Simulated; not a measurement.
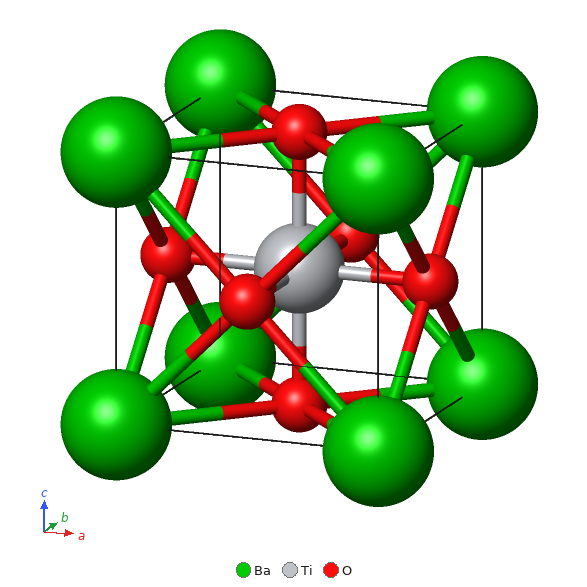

Ball-and-stick representation of a periodic structure, projected slightly off an axis. Thin lines show the conventional unit cell, with boundary atoms drawn in all their periodic places. Cell: a = 3.94 Å, b = 3.94 Å, c = 3.94 Å, α = 90.00°, β = 90.00°, γ = 90.00°.

Where the cell comes from: a structure as deposited in the Crystallography Open Database, scaled to 97.9 % of the listed volume. No relaxation was applied. The program was used for an electronic-structure calculation on it.

Caption:

Chemical formula BaTiO3. The lattice is primitive cubic and the space group Pm-3m (No. 221). Its structure type: cubic perovskite. Cell content 1 Ba, 1 Ti, 3 O; Z = 1. Each Ba has twelve O in a cuboctahedral arrangement at about 2.8 Å. Ti is linked to six O in an octahedral arrangement at about 2.0 Å. The neighbours of O are four Ba and two Ti in a distorted octahedral arrangement (about 2.8 Å to Ba, 2.0 Å to Ti). The bonds build a three-dimensional framework.

Theory: DFT, PAW plane waves, r2SCAN. Numerical settings: a basis cut at 500 eV, k-grid 7×7×7, Gaussian smearing of 0.011 eV, no spin polarisation.

Does it come out as a metal, or with a gap?

A semiconductor at this level, with a gap of 2.33 eV on the k-mesh.

Give the Bader charge of each element.

Ba +1.56 e; Ti +2.32 e; O -1.30 e.

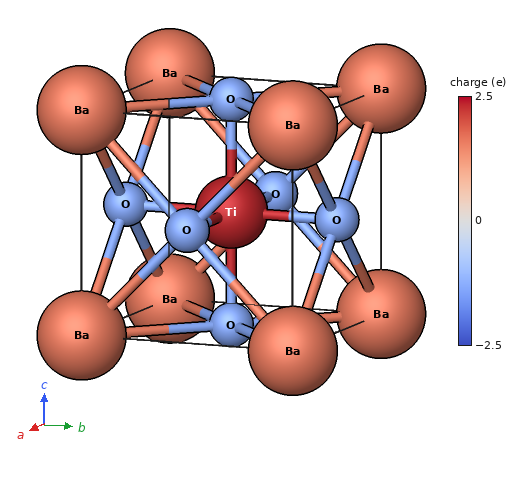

The atoms coloured by those charges. The run's cell of 5 atoms is drawn.

Does this geometry sit at a stationary point of the energy?

No. All forces vanish to within 0.01 eV/Å. The pressure is 7.7 GPa, so the cell would expand.

Timing: the run behind this (5 atoms in its input) took 52 s (wall time) on one thread (processor not recorded). The program was a development build.
